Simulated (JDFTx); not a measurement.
**ZrC: 7 runs along one coordinate**

System: ZrC (2 atoms in the cell).
Method: Kohn-Sham DFT of a periodic cell, RPBE, PseudoDojo-SR-PBE-0.5-standard, no spin polarisation (JDFTx 1.7.0 (patched build)).

The 7 runs differ only in the geometry, by an even scaling of the cell at fixed fractional positions. The structure derives from an entry of the Crystallography Open Database.

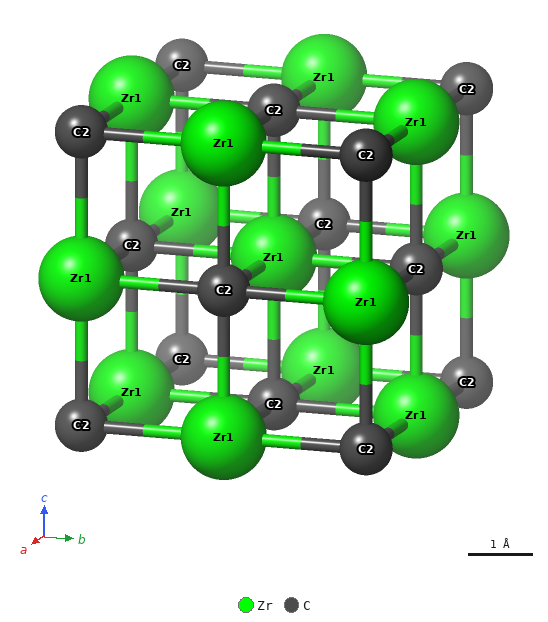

Figure 1. The structure of run 4 (ball-and-stick view of the cell 4 times as large as that of the calculation, set on its symmetry axes, seen slightly off an axis; atoms are numbered from 1 in the order of the input).

## Input of run 4
```
lattice \
    0.0000000000     2.3650000000     2.3650000000 \
    2.3650000000     0.0000000000     2.3650000000 \
    2.3650000000     2.3650000000     0.0000000000
latt-scale 1.889726124626 1.889726124626 1.889726124626
coords-type Lattice
ion Zr     0.5000000000     0.5000000000     0.5000000000 1
ion C      0.0000000000     0.0000000000     0.0000000000 1

ion-species pseudo/Zr.upf
ion-species pseudo/C.upf
elec-cutoff 41 328
elec-ex-corr gga-x-rpbe gga-c-pbe
kpoint-folding 10 10 10
elec-smearing Fermi 0.0018374661
elec-n-bands 14
electronic-SCF nIterations 100 energyDiffThreshold 1e-09
electronic-minimize nIterations 30 energyDiffThreshold 1e-7
forces-output-coords Cartesian

dump-name run.$VAR
dump End Ecomponents EigStats BandEigs Kpoints Forces Stress
```

Command:
```bash
jdftx -c 1 -i ZrC.in -o ZrC.out
```

Run 3 differs from it as follows:
```diff
-    0.0000000000     2.3650000000     2.3650000000 \
-    2.3650000000     0.0000000000     2.3650000000 \
-    2.3650000000     2.3650000000     0.0000000000
+    0.0000000000     2.3491270385     2.3491270385 \
+    2.3491270385     0.0000000000     2.3491270385 \
+    2.3491270385     2.3491270385     0.0000000000
```

## Results, with one run withheld

```csv
run,volume per atom (Å³),"free energy per atom, from the lowest run given (meV)",pressure (GPa)
1,12.434,34.55,14.76
2,12.699,14.69,9.27
3,12.963,?,?
4,13.228,0.00,−0.17
5,13.493,3.59,−4.23
6,13.757,13.55,−7.89
7,14.022,29.26,−11.20
```

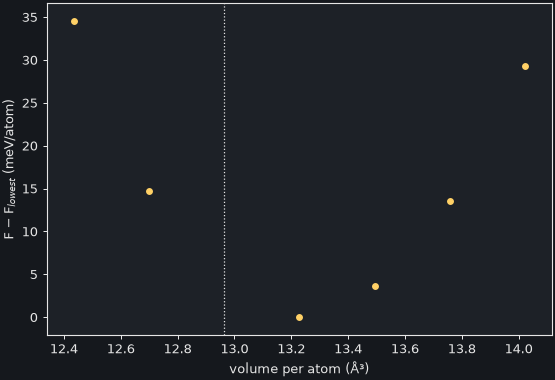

Figure 2. Free energy per atom of the runs given; the dotted line marks run 3.

Fit the runs given and predict run 3.

A cubic polynomial in V^(−2/3) (the Birch–Murnaghan form), fitted to the 6 runs given, misses them by at most 0.02 meV per atom. With x = V^(−2/3) − 0.17857 Å⁻², it reads F = 0.052154 − 346.01 x + 6.1895e+05 x² + 17252 x³ (meV per atom). At run 3 it gives 3.47 meV per atom, and the run itself gives 3.44. The slope of the fit gives a pressure −dF/dV of 4.37 GPa there, and the run prints 4.30 GPa. The two needn't agree exactly: the fit is approximate, and the printed stress carries an error of its own. The fit has its minimum at 13.221 Å³ per atom, where V d²F/dV² gives 213 GPa: the bulk modulus at this level, since symmetry fixes the shape and the positions.

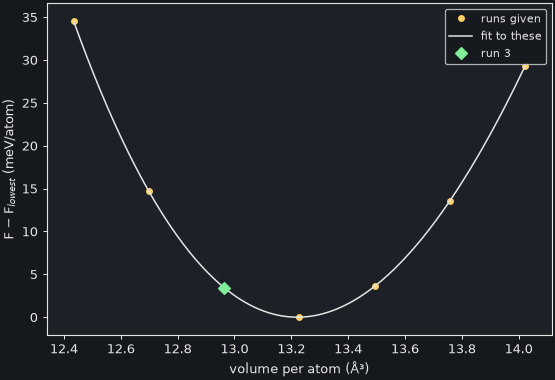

Figure 3. The fit and the withheld run.

## Some lines of the output (run 3)
```
[...]
unit cell volume = 174.963
     Etot =      -53.1382777827781894
        F =      -53.1383682919333324
	HOMO-LUMO gap: +0.004362
	Optical gap  : +0.024540 at state 28 ( [ +0.000000 +0.400000 +0.500000 ] spin 0 )
```

Run times: 7 timed runs behind this (RPBE equation of state; inputs of 2 atoms) took 58 to 79 s of wall time each (median 73 s), on one thread of Arm Neoverse V1. The hosts were shared, so the times are rough.
